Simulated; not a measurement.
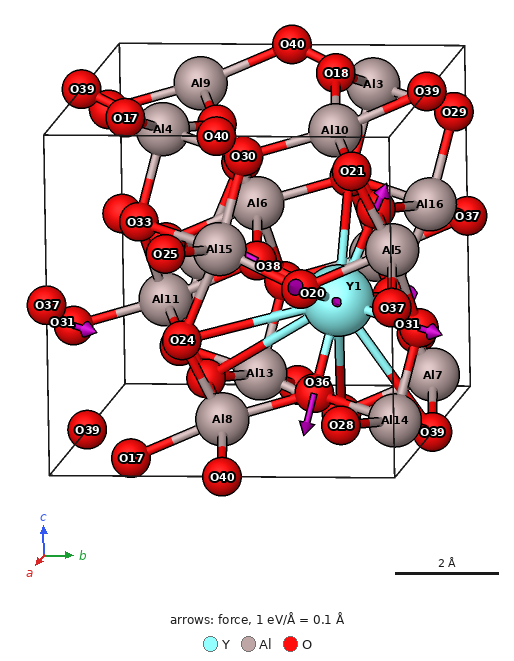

Starting geometry of a defect cell of composition YAl15O24 with the computed forces as purple arrows. The picture is a ball-and-stick view of the cell of the calculation (origin shifted), seen slightly off an axis.

Computed with DFT PBE, scalar-relativistic, plane waves, PAW. Set-up: plane-wave cutoff 420 eV; k-point mesh 2 × 2 × 2; occupations gaussian; smearing width 0.02 eV; mesh shifted by (0.5, 0.5, 0.5); no spin polarisation; atoms relaxed in a fixed cell; force threshold 0.03 eV/Å; at most 40 steps.

What follows when this structure is relaxed?

It isn't relaxed: the largest force vector, on O atoms, is 8.81 eV/Å. The final displacements follow the starting forces only in part (cosine between the two patterns 0.77). The largest moves, 0.31 Å, are those of O atoms. By element the largest moves are O 0.31 Å, Y 0.30 Å, Al 0.08 Å. The lattice vectors keep their values. Near-neighbour distances that change, for instance: O–Y 3.465 → 3.130 Å, O–Y 1.991 → 2.294 Å, Al–Y 2.681 → 2.947 Å, O–Y 1.874 → 2.064 Å. Bond angles that change, for instance: O–Y–O 164.2° → 148.4°, Y–O–Al 132.2° → 118.8°, Al–O–Al 132.2° → 144.8°. Over 5 geometry steps the energy falls by 4.725 eV per cell of the calculation. Largest force component: 7.9 eV/Å at the start, 0.024 eV/Å at the end.

Limits of the set-up: the periodic images lie only 7.1 Å apart, so the values are limited by the cell's size.

The PBE relaxation behind this (40 atoms in its input) took 17 s of wall time on 8 threads of Arm Neoverse V1, with a peak memory of 0.82 GiB. The command was `dft run input.yaml --threads 8 --pin off --max-ram 16384MiB --backend cpu --events-out ev --progress --plain --runs-dir out`. The host was shared with other jobs. The program was a development build.
